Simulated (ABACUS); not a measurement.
# LiMnAs: band-structure run (part 1 of 2)

System: LiMnAs (P4/nmm, 6 atoms in the cell).
Method: Kohn-Sham DFT of a periodic cell, LDA, GBRV ultrasoft 1.5 LDA, spin-polarised (ABACUS 3.10.1).

The structure derives from an entry of the Crystallography Open Database. It belongs to a series of runs on one base structure; here: bands on the converged density.

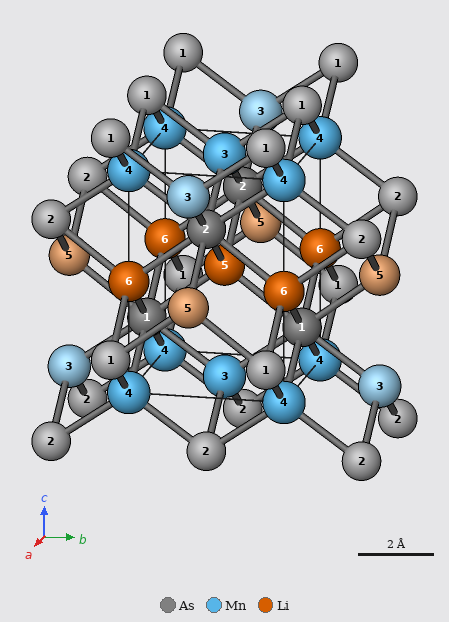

**Figure 1.** The structure as given in the input (ball-and-stick view of the cell of the calculation, seen slightly off an axis; neighbours outside the cell are drawn fainter; atoms are numbered from 1 in the order of the input). An atom can appear more than once, as a periodic image. Near neighbours in the periodic cell (some may lie outside the picture): As has 4 Li at 2.66 Å and 4 Mn at 2.60 Å; Mn has 4 As at 2.60 Å; Li has 4 As at 2.66 Å.

### The input
```
INPUT_PARAMETERS
suffix              LiMnAs
calculation         nscf
basis_type          pw
pseudo_dir          ./
symmetry            -1
dft_functional      pz
ecutwfc             40.0
pseudo_rcut         10
nspin               2
nbands              38
ks_solver           dav
smearing_method     fd
smearing_sigma      0.00367493
scf_thr             1e-08
scf_nmax            100
mixing_type         broyden
mixing_beta         0.4
ecutrho             320.0
init_chg            file
pw_diag_thr         1e-07
out_band            1
kpar                4
```

### File STRU
```
ATOMIC_SPECIES
As 74.9216 as_lda_v1.uspp.F.UPF
Mn 54.9380 mn_lda_v1.5.uspp.F.UPF
Li 6.9400 li_lda_v1.4.uspp.F.UPF

LATTICE_CONSTANT
1.8897261246

LATTICE_VECTORS
4.2630000000 0.0000000000 0.0000000000
0.0000000000 4.2630000000 0.0000000000
0.0000000000 0.0000000000 6.1790000000

ATOMIC_POSITIONS
Cartesian

As
0.0
2
2.1315000000 0.0000000000 1.4953180000 1 1 1 mag 0
0.0000000000 2.1315000000 4.6836820000 1 1 1 mag 0

Mn
0.0
2
2.1315000000 2.1315000000 0.0000000000 1 1 1 mag 4
0.0000000000 0.0000000000 0.0000000000 1 1 1 mag 4

Li
0.0
2
2.1315000000 2.1315000000 3.0895000000 1 1 1 mag 0
0.0000000000 0.0000000000 3.0895000000 1 1 1 mag 0
```

### File KPT
```
K_POINTS
12
Line
0.00000000 0.00000000 0.00000000 6 // G
0.00000000 0.50000000 0.00000000 6 // X
0.50000000 0.50000000 0.00000000 6 // M
0.00000000 0.00000000 0.00000000 6 // G
0.00000000 0.00000000 0.50000000 6 // Z
0.00000000 0.50000000 0.50000000 6 // R
0.50000000 0.50000000 0.50000000 6 // A
0.00000000 0.00000000 0.50000000 1 // Z
0.00000000 0.50000000 0.00000000 6 // X
0.00000000 0.50000000 0.50000000 1 // R
0.50000000 0.50000000 0.00000000 6 // M
0.50000000 0.50000000 0.50000000 1 // A
```

Run on 4 threads of Intel Xeon @ 2.50GHz (Skylake/Cascade Lake), 189 GiB of memory available, shared host.

Launch command:
```bash
OMP_NUM_THREADS=1 mpirun -np 4 abacus > log
```

### What the program printed
```
ABACUS v3.10.1

               Atomic-orbital Based Ab-initio Computation at UStc

 ------------------------------------------------------------------------------------

 READING GENERAL INFORMATION
                           global_out_dir = OUT.LiMnAs/
                           global_in_card = INPUT
                               pseudo_dir = ./
                              orbital_dir =
                                    DSIZE = 4
                                    GSIZE = 1

 READING UNITCELL INFORMATION
                                    ntype = 3
                  lattice constant (Bohr) = 1.88973
              lattice constant (Angstrom) = 1

 READING ATOM TYPE 1
                               atom label = As
                      L=0, number of zeta = 1
                      L=1, number of zeta = 1
                      L=2, number of zeta = 1
             number of atom for this type = 2
               magnetization of element 1 = 0

 READING ATOM TYPE 2
                               atom label = Mn
                      L=0, number of zeta = 1
                      L=1, number of zeta = 1
                      L=2, number of zeta = 1
             number of atom for this type = 2
               magnetization of element 2 = 4

 READING ATOM TYPE 3
                               atom label = Li
                      L=0, number of zeta = 1
                      L=1, number of zeta = 1
                      L=2, number of zeta = 1
             number of atom for this type = 2
               magnetization of element 3 = 0

                        TOTAL ATOM NUMBER = 6
CARTESIAN COORDINATES ( UNIT =       1.889726124600 Bohr ).
    atom                   x                   y                   z     mag                  vx                  vy                  vz
tauc_As1            2.1315000000        0.0000000000        1.4953180000  0.0000        0.0000000000        0.0000000000        0.0000000000
tauc_As2            0.0000000000        2.1315000000        4.6836820000  0.0000        0.0000000000        0.0000000000        0.0000000000
tauc_Mn1            2.1315000000        2.1315000000        0.0000000000  4.0000        0.0000000000        0.0000000000        0.0000000000
tauc_Mn2            0.0000000000        0.0000000000        0.0000000000  4.0000        0.0000000000        0.0000000000        0.0000000000
tauc_Li1            2.1315000000        2.1315000000        3.0895000000  0.0000        0.0000000000        0.0000000000        0.0000000000
tauc_Li2            0.0000000000        0.0000000000        3.0895000000  0.0000        0.0000000000        0.0000000000        0.0000000000

                          Volume (Bohr^3) = 757.784
                             Volume (A^3) = 112.292

 Lattice vectors: (Cartesian coordinate: in unit of a_0)
               +4.263                  +0                  +0
                   +0              +4.263                  +0
                   +0                  +0              +6.179
 Reciprocal vectors: (Cartesian coordinate: in unit of 2 pi/a_0)
            +0.234577                  -0                  +0
                   -0           +0.234577                  -0
                   +0                  -0           +0.161838
 The esolver type has been set to : ksdft_pw

                PAO radial cut off (Bohr) = 10

 Read in pseudopotential file is as_lda_v1.uspp.F.UPF
                     pseudopotential type = US
          exchange-correlation functional = PZ
                 nonlocal core correction = 1
                        valence electrons = 5
                                     lmax = 2
                           number of zeta = 2
                     number of projectors = 6
                           L of projector = 0
                           L of projector = 0
                           L of projector = 1
                           L of projector = 1
                           L of projector = 2
                           L of projector = 2
                PAO radial cut off (Bohr) = 10

 Read in pseudopotential file is mn_lda_v1.5.uspp.F.UPF
                     pseudopotential type = US
          exchange-correlation functional = PZ
                 nonlocal core correction = 1
                        valence electrons = 15
                                     lmax = 2
                           number of zeta = 5
                     number of projectors = 6
                           L of projector = 0
                           L of projector = 0
                           L of projector = 1
                           L of projector = 1
                           L of projector = 2
                           L of projector = 2
                PAO radial cut off (Bohr) = 10

 Read in pseudopotential file is li_lda_v1.4.uspp.F.UPF
                     pseudopotential type = US
          exchange-correlation functional = PZ
                 nonlocal core correction = 0
                        valence electrons = 3
                                     lmax = 1
                           number of zeta = 3
                     number of projectors = 5
                           L of projector = 0
                           L of projector = 0
                           L of projector = 0
                           L of projector = 1
                           L of projector = 1
     initial pseudo atomic orbital number = 44
 The readin total magnetization is 8

 SETUP THE ELECTRONS NUMBER
            electron number of element As = 5
      total electron number of element As = 10
            electron number of element Mn = 15
      total electron number of element Mn = 30
            electron number of element Li = 3
      total electron number of element Li = 6
            AUTOSET number of electrons:  = 46
                           occupied bands = 23
                                   NBANDS = 38
                                   NLOCAL = 54

%%%%%%%%%%%%%%%%%%%%%%%%%%%%%%%%%%%%%%%%%%%%%%%%%%%%%%%%%%%%%%%%%%%%%%%%%%%%%%%%%%%%%%%%%%%%%%%%%%%%%%%%%%
 Warning: the number of valence electrons in pseudopotential > 7 for Mn: [Ar] 3d5 4s2
 Warning: the number of valence electrons in pseudopotential > 1 for Li: [He] 2s1
 Pseudopotentials with additional electrons can yield (more) accurate outcomes, but may be less efficient.
 If you're confident that your chosen pseudopotential is appropriate, you can safely ignore this warning.
%%%%%%%%%%%%%%%%%%%%%%%%%%%%%%%%%%%%%%%%%%%%%%%%%%%%%%%%%%%%%%%%%%%%%%%%%%%%%%%%%%%%%%%%%%%%%%%%%%%%%%%%%%

 SETUP THE PLANE WAVE BASIS
 energy cutoff for charge/potential (unit:Ry) = 160
            fft grid for charge/potential = [ 36, 36, 48 ]
                        fft grid division = [ 1, 1, 1 ]
        big fft grid for charge/potential = [ 45, 45, 72 ]
                                     nbxx = 145800
                                     nrxx = 62208

 SETUP PLANE WAVES FOR CHARGE/POTENTIAL
                    number of plane waves = 25931
                         number of sticks = 829

 PARALLEL PW FOR CHARGE/POTENTIAL
     PROC   COLUMNS(POT)             PW
        1            829          25931
 --------------- sum -------------------
        1            829          25931
                            number of |g| = 1695
                                  max |g| = 14.4669
                                  min |g| = 0

 energy cutoff for dense charge/potential (unit:Ry) = 320
      fft grid for dense charge/potential = [ 45, 45, 72 ]
                                     nrxx = 145800

 SETUP PLANE WAVES FOR dense CHARGE/POTENTIAL
                    number of plane waves = 73259
                         number of sticks = 1649

 PARALLEL PW FOR dense CHARGE/POTENTIAL
     PROC   COLUMNS(POT)             PW
        1           1649          73259
 --------------- sum -------------------
        1           1649          73259
                            number of |g| = 4350
                                  max |g| = 28.9382
                                  min |g| = 0

----------- Double Check Mixing Parameters Begin ------------
mixing_type: broyden
mixing_beta: 0.4
mixing_gg0: 1
mixing_gg0_min: 0.1
mixing_beta_mag: 1.6
mixing_gg0_mag: 0
mixing_ndim: 8
----------- Double Check Mixing Parameters End ------------

 SETUP K-POINTS
                                    nspin = 2
                                   nkstot = 57
K-POINTS DIRECT COORDINATES
 KPOINTS    DIRECT_X    DIRECT_Y    DIRECT_Z  WEIGHT
       1  0.00000000  0.00000000  0.00000000  1.0000
       2  0.00000000  0.08333333  0.00000000  1.0000
       3  0.00000000  0.16666667  0.00000000  1.0000
       4  0.00000000  0.25000000  0.00000000  1.0000
       5  0.00000000  0.33333333  0.00000000  1.0000
       6  0.00000000  0.41666667  0.00000000  1.0000
       7  0.00000000  0.50000000  0.00000000  1.0000
       8  0.08333333  0.50000000  0.00000000  1.0000
       9  0.16666667  0.50000000  0.00000000  1.0000
      10  0.25000000  0.50000000  0.00000000  1.0000
      11  0.33333333  0.50000000  0.00000000  1.0000
      12  0.41666667  0.50000000  0.00000000  1.0000
      13  0.50000000  0.50000000  0.00000000  1.0000
      14  0.41666667  0.41666667  0.00000000  1.0000
      15  0.33333333  0.33333333  0.00000000  1.0000
      16  0.25000000  0.25000000  0.00000000  1.0000
      17  0.16666667  0.16666667  0.00000000  1.0000
      18  0.08333333  0.08333333  0.00000000  1.0000
      19  0.00000000  0.00000000  0.00000000  1.0000
      20  0.00000000  0.00000000  0.08333333  1.0000
      21  0.00000000  0.00000000  0.16666667  1.0000
      22  0.00000000  0.00000000  0.25000000  1.0000
      23  0.00000000  0.00000000  0.33333333  1.0000
      24  0.00000000  0.00000000  0.41666667  1.0000
      25  0.00000000  0.00000000  0.50000000  1.0000
      26  0.00000000  0.08333333  0.50000000  1.0000
      27  0.00000000  0.16666667  0.50000000  1.0000
      28  0.00000000  0.25000000  0.50000000  1.0000
      29  0.00000000  0.33333333  0.50000000  1.0000
      30  0.00000000  0.41666667  0.50000000  1.0000
[... 27 further k points ...]

           k-point number in this process = 15
       minimum distributed K point number = 14
                             nks(nspin=2) = 30
                          nkstot(nspin=2) = 114

[... K-POINTS CARTESIAN COORDINATES: 30 rows ...]

[... K-POINTS DIRECT COORDINATES: 30 rows ...]

 SETUP PLANE WAVES FOR WAVE FUNCTIONS
     energy cutoff for wavefunc (unit:Ry) = 40
              fft grid for wave functions = [ 36, 36, 48 ]
                    number of plane waves = 4185
                         number of sticks = 241

 PARALLEL PW FOR WAVE FUNCTIONS
     PROC   COLUMNS(POT)             PW
        1            241           4185
 --------------- sum -------------------
        1            241           4185

 SETUP NONLOCAL PSEUDOPOTENTIALS IN PLANE WAVE BASIS
 As non-local projectors:
 projector 1 L=0
 projector 2 L=0
 projector 3 L=1
 projector 4 L=1
 projector 5 L=2
 projector 6 L=2
 Mn non-local projectors:
 projector 1 L=0
 projector 2 L=0
 projector 3 L=1
 projector 4 L=1
 projector 5 L=2
 projector 6 L=2
 Li non-local projectors:
 projector 1 L=0
 projector 2 L=0
 projector 3 L=0
 projector 4 L=1
 projector 5 L=1
      TOTAL NUMBER OF NONLOCAL PROJECTORS = 90

 Init Non-Local PseudoPotential table :
 Init Non-Local-Pseudopotential done.

                                     npwx = 3267

 Make real space PAO into reciprocal space.
       max mesh points in Pseudopotential = 697
     dq(describe PAO in reciprocal space) = 0.01
                                    max q = 763

 number of pseudo atomic orbitals for As is 2
WARNING: norm of atomic wavefunction # 2 of atomic type As is 0.999965, renormalized

 number of pseudo atomic orbitals for Mn is 5
WARNING: norm of atomic wavefunction # 3 of atomic type Mn is 0.999978, renormalized
WARNING: norm of atomic wavefunction # 5 of atomic type Mn is 0.998973, renormalized

 number of pseudo atomic orbitals for Li is 3
WARNING: norm of atomic wavefunction # 2 of atomic type Li is 0.999315, renormalized
WARNING: norm of atomic wavefunction # 3 of atomic type Li is 0.995764, renormalized

 -------------------------------------------
 NONSELF-CONSISTENT
 -------------------------------------------
                                 init_chg = file
 try to read charge from file
 Read in the charge density: OUT.LiMnAs//LiMnAs-CHARGE-DENSITY.restart

 PW ALGORITHM --------------- ION=   1  ELEC=   1--------------------------------
```

The ABACUS run behind this (6 atoms in its input, one SCF iteration) needed 87 s (wall time) on 4 MPI ranks of Intel Xeon at 2.5 GHz (Skylake/Cascade Lake). The machine was shared with other jobs, which can slow a run.
